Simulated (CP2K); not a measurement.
# Geometry relaxation, with input and output: PtS2 (part 3 of 4)

The same run, continued: PtS2 (P-3m1, 3 atoms in the cell); DFT, PBE, Gaussian and plane waves, basis DZVP-MOLOPT-SR-GTH, GTH potentials (CP2K 2026.2); 5×5×5 k-mesh. The structure derives from an entry of the Crystallography Open Database. The geometry comes from this level: r2scan-rvv10.

Geometry of the input (Å; fractional positions):
```
3.5526  0.0000  0.0000
-1.7763  3.0767  0.0000
-0.0000  0.0000  5.1228
Pt 0.0000  -0.0000  -0.0000
S  0.3333  0.6667  0.2393
S  0.6667  0.3333  0.7607
```

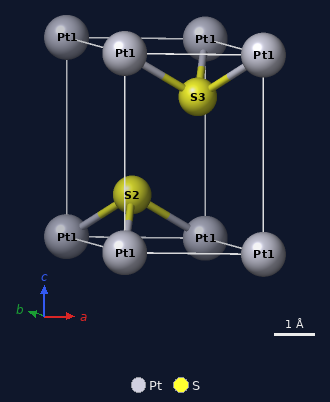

The starting structure (ball-and-stick view of the cell of the calculation, seen at an oblique angle; atoms are numbered from 1 in the order of the input).

**Log, continued**
```
 SPGR STRESS| Eigenvectors and eigenvalues of the symmetrized stress tensor [GPa]
 SPGR STRESS|                        1                   2                   3
 SPGR STRESS| Eigenvalues  -9.60061058709E-03  -9.53124280199E-03   5.56559828125E-05
 SPGR STRESS|      x           0.490695762614      0.871330975321      0.000000000000
 SPGR STRESS|      y           0.871330975321     -0.490695762614     -0.000000000000
 SPGR STRESS|      z          -0.000000000000     -0.000000000000      1.000000000000

 OPT| **************************************************************************
 OPT| Step number                                                             19
 OPT| Optimization method                                                   BFGS
 OPT| Total energy [hartree]                                     -140.6527637397
 OPT| Internal pressure [bar]                                     -63.5873246876
 OPT| Effective energy change [hartree]                            -0.0000006343
 OPT| Predicted energy change [hartree]                            -0.0000002102
 OPT| Scaling factor                                                0.0000000000
 OPT| Step size                                                     0.0038347686
 OPT| Trust radius                                                  0.4724315332
 OPT| Decrease in energy                                                     YES
 OPT| Used time [s]                                                       16.993
 OPT|
 OPT| Maximum step size                                             0.0038347686
 OPT| Convergence limit for maximum step size                       0.0030000000
 OPT| Maximum step size is converged                                          NO
 OPT|
 OPT| RMS step size                                                 0.0011340442
 OPT| Convergence limit for RMS step size                           0.0015000000
 OPT| RMS step size is converged                                             YES
 OPT|
 OPT| Maximum gradient                                              0.0000245710
 OPT| Convergence limit for maximum gradient                        0.0003000000
 OPT| Maximum gradient is converged                                          YES
 OPT|
 OPT| RMS gradient                                                  0.0000119935
 OPT| Convergence limit for RMS gradient                            0.0003000000
 OPT| RMS gradient is converged                                              YES
 OPT|
 OPT| Pressure deviation [bar]                                    -63.5873246876
 OPT| Pressure tolerance [bar]                                    300.0000000000
 OPT| Pressure is converged                                                  YES
 OPT| **************************************************************************
 OPT| Estimated peak process memory after this step [MiB]                    233

 --------------------------
 OPTIMIZATION STEP:     20
 --------------------------

 CELL| Volume [angstrom^3]:                                            62.194237
 CELL| Vector a [angstrom]:       3.572     0.000     0.000   |a| =     3.572406
 CELL| Vector b [angstrom]:      -1.777     3.100     0.000   |b| =     3.572686
 CELL| Vector c [angstrom]:      -0.000    -0.000     5.617   |c| =     5.616902
 CELL| Angle (b,c), alpha [degree]:                                    90.000000
 CELL| Angle (a,c), beta  [degree]:                                    90.000000
 CELL| Angle (a,b), gamma [degree]:                                   119.824118
 CELL| Numerically orthorhombic:                                              NO
 CELL| Periodicity                                                           XYZ

 Extrapolation method: initial_guess

 Number of electrons:                                                         30
 Number of occupied orbitals:                                                 15
 Number of molecular orbitals:                                                24

 Number of orbital functions:                                                 52
 Number of independent orbital functions:                                     52

 SCF WAVEFUNCTION OPTIMIZATION

  ------------------------------------------------------------------------------
     1 Broy./Diag. 0.30E+00    0.8     0.51480704      -140.9904355201 -1.41E+02
     2 Broy./Diag. 0.30E+00    1.2     0.21584323      -142.4081480458 -1.42E+00
     3 Broy./Diag. 0.30E+00    1.2     0.02117349      -140.5545659623  1.85E+00
     4 Broy./Diag. 0.30E+00    1.0     0.00761149      -140.6650326050 -1.10E-01
     5 Broy./Diag. 0.30E+00    1.3     0.00115330      -140.6380509477  2.70E-02
     6 Broy./Diag. 0.30E+00    1.3     0.00139835      -140.6472321854 -9.18E-03
     7 Broy./Diag. 0.30E+00    1.4     0.00003594      -140.6539999492 -6.77E-03
     8 Broy./Diag. 0.30E+00    1.1     0.00004545      -140.6529857737  1.01E-03
     9 Broy./Diag. 0.30E+00    1.3     0.00000676      -140.6527512983  2.34E-04
    10 Broy./Diag. 0.30E+00    1.4     0.00000285      -140.6527448537  6.44E-06
    11 Broy./Diag. 0.30E+00    1.3     0.00000275      -140.6527700049 -2.52E-05
    12 Broy./Diag. 0.30E+00    1.2     0.00000024      -140.6527707648 -7.60E-07

  *** SCF run converged in    12 steps ***

  Electronic density on regular grids:        -29.9999999999        0.0000000001
  Core density on regular grids:               29.9999999976       -0.0000000024
  Total charge density on r-space grids:       -0.0000000023
  Total charge density g-space grids:          -0.0000000023

  Overlap energy of the core charge distribution:               0.00000000047422
  Self energy of the core charge distribution:               -231.15653223070930
  Core Hamiltonian energy:                                     51.30870393908769
  Hartree energy:                                              55.39173902246787
  Exchange-correlation energy:                                -16.19668149612806
  Electronic entropic energy:                                  -0.00000000000000
  Fermi energy:                                                 0.24822573641629

  Total energy:                                              -140.65277076480757
  Total energy (extrapolated to T->0):                       -140.65277076480757

 ENERGY| Total FORCE_EVAL ( QS ) energy [hartree]           -140.652764146900125

 FORCES| Atomic forces [hartree/bohr]
 FORCES|   Atom     x               y               z               |f|
 FORCES|      1 -1.35633425E-09  2.10176942E-09  1.55329021E-09   2.94445033E-09
 FORCES|      2  3.57998135E-04 -2.19614523E-04  6.68495148E-05   4.25278803E-04
 FORCES|      3 -3.57996778E-04  2.19612421E-04 -6.68510678E-05   4.25276820E-04
 FORCES| Sum     1.96424203E-13 -2.31872356E-13  2.26306197E-13
 FORCES| Total atomic force                                       3.78895436E-13

 STRESS| Analytical stress tensor [bar]
 STRESS|                        x                   y                   z
 STRESS|      x        1.76696136021E+03  -2.44937367092E+03   1.24934895803E+03
 STRESS|      y       -2.44937367092E+03  -1.20985251716E+03  -7.66428252789E+02
 STRESS|      z        1.24934895803E+03  -7.66428252789E+02   2.10383838221E+02
 STRESS| 1/3 Trace                                             2.55830893756E+02
 STRESS| Determinant                                           3.82928561456E+09

 STRESS| Eigenvectors and eigenvalues of the analytical stress tensor [bar]
 STRESS|                        1                   2                   3
 STRESS| Eigenvalues  -2.58886102560E+03  -3.94361848159E+02   3.75071555503E+03
 STRESS|      x           0.485020304369     -0.344662292251      0.803718364012
 STRESS|      y           0.874203455109      0.167043868463     -0.455921775182
 STRESS|      z           0.022882819442      0.923744688921      0.382324634656

 SPGR STRESS| Symmetrized stress tensor [GPa]
 SPGR STRESS|                        x                   y                   z
 SPGR STRESS|      x        2.88180447358E-02   8.74006929358E-05   4.16005533318E-18
 SPGR STRESS|      y        8.74006929358E-05   2.89242934733E-02  -3.12663210530E-18
 SPGR STRESS|      z        4.16005533318E-18  -3.12663210530E-18   2.10383838221E-02
 SPGR STRESS| 1/3 Trace                                             2.62602406771E-02
 SPGR STRESS| Determinant                                           1.75362070507E-05

 SPGR STRESS| Eigenvectors and eigenvalues of the symmetrized stress tensor [GPa]
 SPGR STRESS|                        1                   2                   3
 SPGR STRESS| Eigenvalues   2.10383838221E-02   2.87688896849E-02   2.89734485242E-02
 SPGR STRESS|      x          -0.000000000000      0.871608938803      0.490201854136
 SPGR STRESS|      y           0.000000000000     -0.490201854136      0.871608938803
 SPGR STRESS|      z           1.000000000000      0.000000000000     -0.000000000000

 OPT| **************************************************************************
 OPT| Step number                                                             20
 OPT| Optimization method                                                   BFGS
 OPT| Total energy [hartree]                                     -140.6527641469
 OPT| Internal pressure [bar]                                     262.6024067706
 OPT| Effective energy change [hartree]                            -0.0000004072
 OPT| Predicted energy change [hartree]                            -0.0000001166
 OPT| Scaling factor                                                0.0000000000
 OPT| Step size                                                     0.0192186768
 OPT| Trust radius                                                  0.4724315332
 OPT| Decrease in energy                                                     YES
 OPT| Used time [s]                                                       17.032
 OPT|
 OPT| Maximum step size                                             0.0192186768
 OPT| Convergence limit for maximum step size                       0.0030000000
 OPT| Maximum step size is converged                                          NO
 OPT|
 OPT| RMS step size                                                 0.0051762048
 OPT| Convergence limit for RMS step size                           0.0015000000
 OPT| RMS step size is converged                                              NO
 OPT|
 OPT| Maximum gradient                                              0.0000704467
 OPT| Convergence limit for maximum gradient                        0.0003000000
 OPT| Maximum gradient is converged                                          YES
 OPT|
 OPT| RMS gradient                                                  0.0000335840
 OPT| Convergence limit for RMS gradient                            0.0003000000
 OPT| RMS gradient is converged                                              YES
 OPT|
 OPT| Pressure deviation [bar]                                    262.6024067706
 OPT| Pressure tolerance [bar]                                    300.0000000000
 OPT| Pressure is converged                                                  YES
 OPT| **************************************************************************
 OPT| Estimated peak process memory after this step [MiB]                    233

 --------------------------
 OPTIMIZATION STEP:     21
 --------------------------

 CELL| Volume [angstrom^3]:                                            62.207952
 CELL| Vector a [angstrom]:       3.572     0.000     0.000   |a| =     3.572499
 CELL| Vector b [angstrom]:      -1.777     3.100     0.000   |b| =     3.572780
 CELL| Vector c [angstrom]:      -0.000    -0.000     5.618   |c| =     5.617800
 CELL| Angle (b,c), alpha [degree]:                                    90.000000
 CELL| Angle (a,c), beta  [degree]:                                    90.000000
 CELL| Angle (a,b), gamma [degree]:                                   119.823275
 CELL| Numerically orthorhombic:                                              NO
 CELL| Periodicity                                                           XYZ

 Extrapolation method: initial_guess

 Number of electrons:                                                         30
 Number of occupied orbitals:                                                 15
 Number of molecular orbitals:                                                24

 Number of orbital functions:                                                 52
 Number of independent orbital functions:                                     52

 SCF WAVEFUNCTION OPTIMIZATION

  ------------------------------------------------------------------------------
     1 Broy./Diag. 0.30E+00    1.3     0.51485993      -140.9901826681 -1.41E+02
     2 Broy./Diag. 0.30E+00    1.5     0.21589869      -142.4083091196 -1.42E+00
     3 Broy./Diag. 0.30E+00    1.2     0.02119458      -140.5545089125  1.85E+00
     4 Broy./Diag. 0.30E+00    1.1     0.00761582      -140.6650493929 -1.11E-01
     5 Broy./Diag. 0.30E+00    1.1     0.00115412      -140.6380314993  2.70E-02
     6 Broy./Diag. 0.30E+00    1.4     0.00139897      -140.6472246664 -9.19E-03
     7 Broy./Diag. 0.30E+00    1.1     0.00003587      -140.6540001108 -6.78E-03
     8 Broy./Diag. 0.30E+00    1.3     0.00004542      -140.6529855063  1.01E-03
     9 Broy./Diag. 0.30E+00    1.2     0.00000675      -140.6527512188  2.34E-04
    10 Broy./Diag. 0.30E+00    1.1     0.00000285      -140.6527448608  6.36E-06
    11 Broy./Diag. 0.30E+00    1.2     0.00000275      -140.6527699892 -2.51E-05
    12 Broy./Diag. 0.30E+00    1.0     0.00000024      -140.6527707320 -7.43E-07

  *** SCF run converged in    12 steps ***

  Electronic density on regular grids:        -29.9999999999        0.0000000001
  Core density on regular grids:               29.9999999976       -0.0000000024
  Total charge density on r-space grids:       -0.0000000023
  Total charge density g-space grids:          -0.0000000023

  Overlap energy of the core charge distribution:               0.00000000047318
  Self energy of the core charge distribution:               -231.15653223070930
  Core Hamiltonian energy:                                     51.30831756027897
  Hartree energy:                                              55.39198547730304
  Exchange-correlation energy:                                -16.19654153938858
  Electronic entropic energy:                                  -0.00000000000000
  Fermi energy:                                                 0.24809555627211

  Total energy:                                              -140.65277073204271
  Total energy (extrapolated to T->0):                       -140.65277073204271

 ENERGY| Total FORCE_EVAL ( QS ) energy [hartree]           -140.652764109022826

 FORCES| Atomic forces [hartree/bohr]
 FORCES|   Atom     x               y               z               |f|
 FORCES|      1 -1.34910239E-09  2.09757156E-09  1.54265330E-09   2.93251819E-09
 FORCES|      2  3.59462442E-04 -2.20482740E-04  2.83113122E-05   4.22643368E-04
 FORCES|      3 -3.59461093E-04  2.20480643E-04 -2.83128545E-05   4.22641230E-04
 FORCES| Sum     1.78554491E-13 -2.79907879E-13  3.00608551E-13
 FORCES| Total atomic force                                       4.47879032E-13

 STRESS| Analytical stress tensor [bar]
 STRESS|                        x                   y                   z
 STRESS|      x        1.60271412942E+03  -2.46004490180E+03   1.25418617567E+03
 STRESS|      y       -2.46004490180E+03  -1.38651644517E+03  -7.69291183699E+02
 STRESS|      z        1.25418617567E+03  -7.69291183699E+02   7.35949666096E+01
 STRESS| 1/3 Trace                                             9.65975502868E+01
 STRESS| Determinant                                           5.37061243414E+09

 STRESS| Eigenvectors and eigenvalues of the analytical stress tensor [bar]
 STRESS|                        1                   2                   3
 STRESS| Eigenvalues  -2.77164000551E+03  -5.38291766579E+02   3.59972442295E+03
 STRESS|      x           0.485149563974     -0.346695952204      0.802765107178
 STRESS|      y           0.874141810455      0.168673027037     -0.455439902912
 STRESS|      z           0.022494350184      0.922687014472      0.384893072858

 SPGR STRESS| Symmetrized stress tensor [GPa]
 SPGR STRESS|                        x                   y                   z
 SPGR STRESS|      x        1.18127793221E-02   3.60000766595E-05   2.36728558815E-21
 SPGR STRESS|      y        3.60000766595E-05   1.18565347966E-02   4.14929795857E-18
 SPGR STRESS|      z        2.36728558815E-21   4.14929795857E-18   7.35949666096E-03
 SPGR STRESS| 1/3 Trace                                             1.03429369265E-02
 SPGR STRESS| Determinant                                           1.03075147508E-06

 SPGR STRESS| Eigenvectors and eigenvalues of the symmetrized stress tensor [GPa]
 SPGR STRESS|                        1                   2                   3
 SPGR STRESS| Eigenvalues   7.35949666096E-03   1.17925305723E-02   1.18767835464E-02
 SPGR STRESS|      x           0.000000000000      0.871588917244      0.490237451994
 SPGR STRESS|      y          -0.000000000000     -0.490237451994      0.871588917244
 SPGR STRESS|      z           1.000000000000     -0.000000000000      0.000000000000
```

Timing: the PBE relaxation behind this (3 atoms in its input) took 6.1 min of wall time on 2 threads of Arm Neoverse N1. Launch command: `cp2k.psmp -i run.inp`. The host was shared with other jobs.
